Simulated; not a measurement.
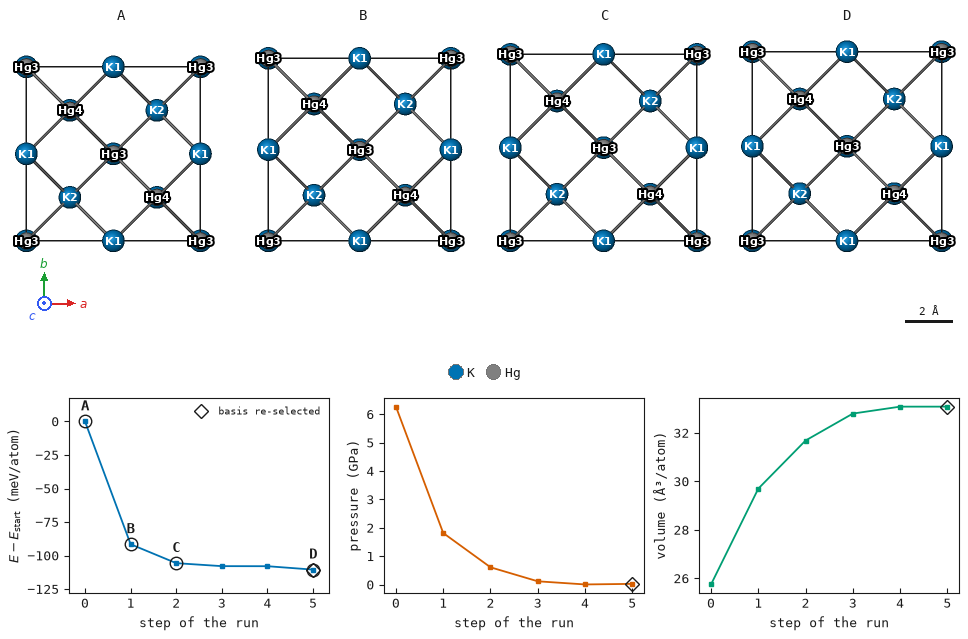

Frames of a relaxation of crystalline KHg (a generated structure, set up in Fd-3m), marked on the history of the run. Style: ball-and-stick. Shown: the conventional cell (4 times the calculation's cell), along the c axis. Lengths and directions refer to the drawn axes.

Case: Li → K, Zn → Hg on all its sites, cell and atoms relaxed.

Level of theory: DFT r2SCAN, scalar-relativistic, plane waves, PAW.

The input:
```yaml
crystal:
  lattice:
    - [0.0, 3.7205745104, 3.7205745104]
    - [3.7205745104, 0.0, 3.7205745104]
    - [3.7205745104, 3.7205745104, 0.0]
  atoms:
    - { symbol: K, position: [0.5, 0.5, 0.5] }
    - { symbol: K, position: [0.75, 0.75, 0.75] }
    - { symbol: Hg, position: [0.0, 0.0, 0.0] }
    - { symbol: Hg, position: [0.25, 0.25, 0.25] }
basis:
  ecutwfc: 500
kpoints:
  mp_grid: { grid: [10, 10, 10] }
hamiltonian:
  xc: r2scan
scf:
  occupations: { method: gaussian, width: 0.1 }
output:
  forces: true
  stress: true
  eigenvalues: true
relax:
  adjacent_minimum: "off"
  f_tol: 0.01
  max_steps: 60
  cell: { stress_tol: 0.1 }
```

Launched with:
```bash
dft run input.yaml --threads 1 --pin off --max-ram 2560MiB --backend cpu --events-out ev --progress --plain --runs-dir out
```

### What happens along the run?

The atoms keep their places relative to the cell (all moves are under 0.005 Å). Cell: a = b = c 7.441 → 8.090 Å (+8.7 %). Volume +28.5 %. Near-neighbour distances that change, for instance: K1–Hg4 3.222 → 3.503 Å, K1–K2 3.222 → 3.503 Å. The space group stays Fd-3m (No. 227). Over 4 accepted moves (5 points after the start) the energy falls by 110 meV per atom. All forces vanish by symmetry, so only the cell relaxes. Pressure: 6.27 GPa at the start and 0.03 GPa at the end. At 1 point the geometry stayed and the basis and grid were re-selected for the new cell (energy shift of 2.5 meV per atom at most each time). The run took 110 s on 1 thread of Arm Neoverse V2, with other jobs on the host, peak memory 0.89 GiB. Energy changes below include the shifts from bases selected anew. From step 0 to 1: volume +15.3 %, energy −91.5 meV per atom. From step 1 to 2: volume +6.7 %, energy −14.1 meV per atom. From step 2 to 5: volume +4.4 %, energy −4.8 meV per atom.

```json
{"step": "0", "E − E(0), meV/atom": "0.00", "pressure, GPa": "6.27", "volume, Å³/atom": "25.751", "note": ""}
{"step": "1", "E − E(0), meV/atom": "-91.53", "pressure, GPa": "1.82", "volume, Å³/atom": "29.704", "note": ""}
{"step": "2", "E − E(0), meV/atom": "-105.63", "pressure, GPa": "0.61", "volume, Å³/atom": "31.689", "note": ""}
{"step": "3", "E − E(0), meV/atom": "-107.86", "pressure, GPa": "0.12", "volume, Å³/atom": "32.800", "note": ""}
{"step": "4", "E − E(0), meV/atom": "-107.91", "pressure, GPa": "0.01", "volume, Å³/atom": "33.086", "note": ""}
{"step": "5", "E − E(0), meV/atom": "-110.45", "pressure, GPa": "0.03", "volume, Å³/atom": "33.086", "note": "same geometry, new basis"}
```
